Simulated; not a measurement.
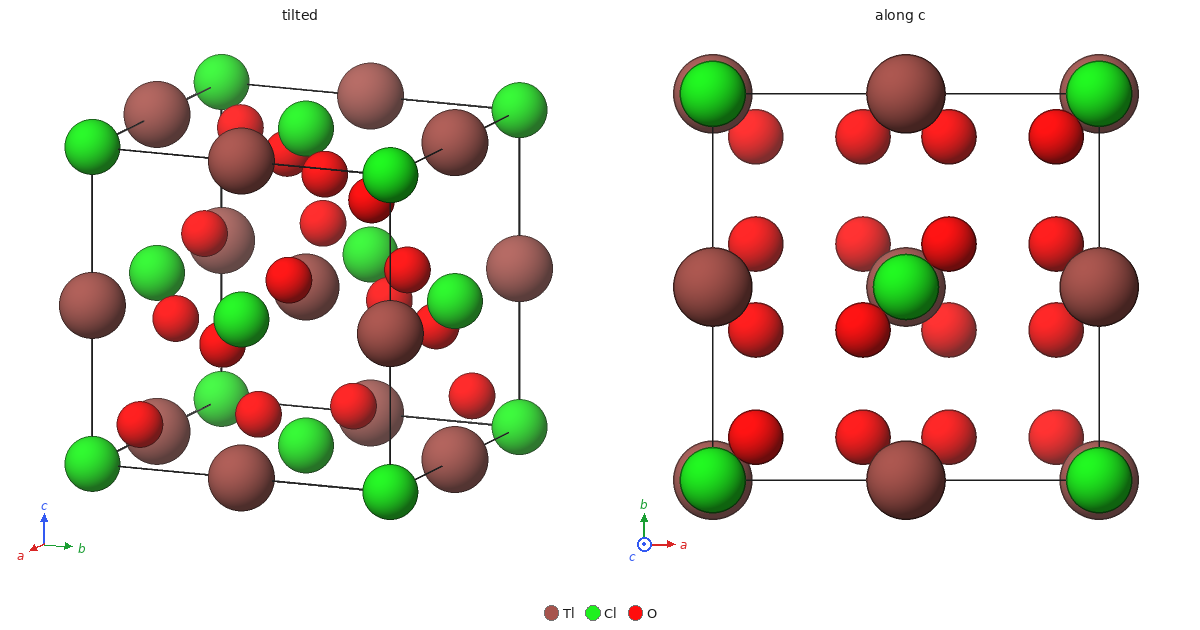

Crystal structure, spheres-only style, seen slightly off an axis and along the c axis. The parallelepiped is the conventional unit cell.

The box has a = 7.618 Å, b = 7.618 Å, c = 7.618 Å, α = 90.00°, β = 90.00°, γ = 90.00°.

**What ratio of elements does the structure have?**

TlClO4. The cell holds 4 Tl, 4 Cl, 16 O, counting shared atoms by their share.

**To which lattice type does it belong?**

Face-centred cubic.

The cell started as a structure as deposited in the Crystallography Open Database. The structure drawn was relaxed with DFT PBE+D3(BJ), scalar-relativistic, plane waves, PAW.

The PBE+D3(BJ) cell relaxation behind this (6 atoms in its input) needed 23 s of wall time on one thread of Arm Neoverse V1. The host was shared, so the time is rough. The program was a development build.
